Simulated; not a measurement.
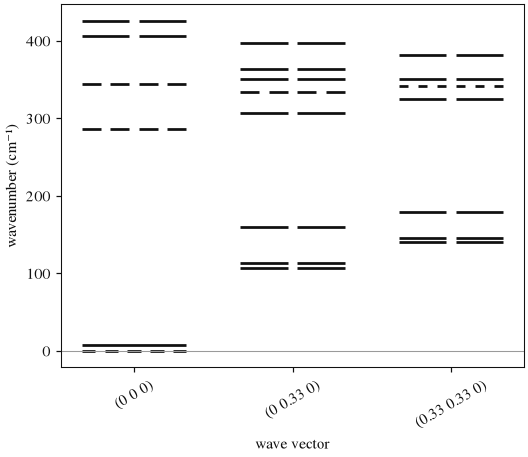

Plotted: phonon frequencies at several wave vectors (in fractions of the reciprocal vectors of the given cell) for WS₂, space group P6_3/mmc (No. 194). Imaginary frequencies are drawn as negative.

Starting cell:
```xyz
6
Lattice="3.1877 0.0000 0.0000 -1.5939 2.7607 0.0000 0.0000 0.0000 14.8897" Properties=species:S:1:pos:R:3 pbc="T T T"
W     0.0000    1.8404    3.7224
W     1.5939    0.9202   11.1673
S     0.0000    1.8404    9.5961
S     1.5939    0.9202    2.1513
S     0.0000    1.8404   12.7384
S     1.5939    0.9202    5.2935
```

Method: harmonic phonon frequencies at the irreducible points of a q mesh with atoms at rest in the given cell, q in fractions of the reciprocal cell vectors, no long-range term at q = 0, imaginary frequencies are negative, the first points where there are many; plane waves with PAW datasets. Level: PBE, no spin polarisation.

- wave cutoff: 420 eV
- k mesh: 12×12×2
- occupations: fixed
- pressure: 0 GPa
- phonon method: linear response
- q mesh: 3×3×1

> Is the structure dynamically stable by these modes?

No frequency is imaginary, so the structure is stable to these displacements at the wave vectors computed.

> What is the highest frequency?

The highest mode among the wave vectors computed lies at 425.7 cm⁻¹, at (0 0 0) (at the zone centre itself the field of polar modes is left out).

Time and hardware: the PBE phonon run behind this took 14 min of wall time on one thread of Intel Xeon Platinum 8259CL (Skylake/Cascade Lake), with a peak memory of 1.7 GiB. Command: `dft run input.yaml --threads 1 --pin off --max-ram 2560MiB --backend cpu --events-out ev --progress --plain --runs-dir out`. The host was shared, so the time is rough. The program was a development build.
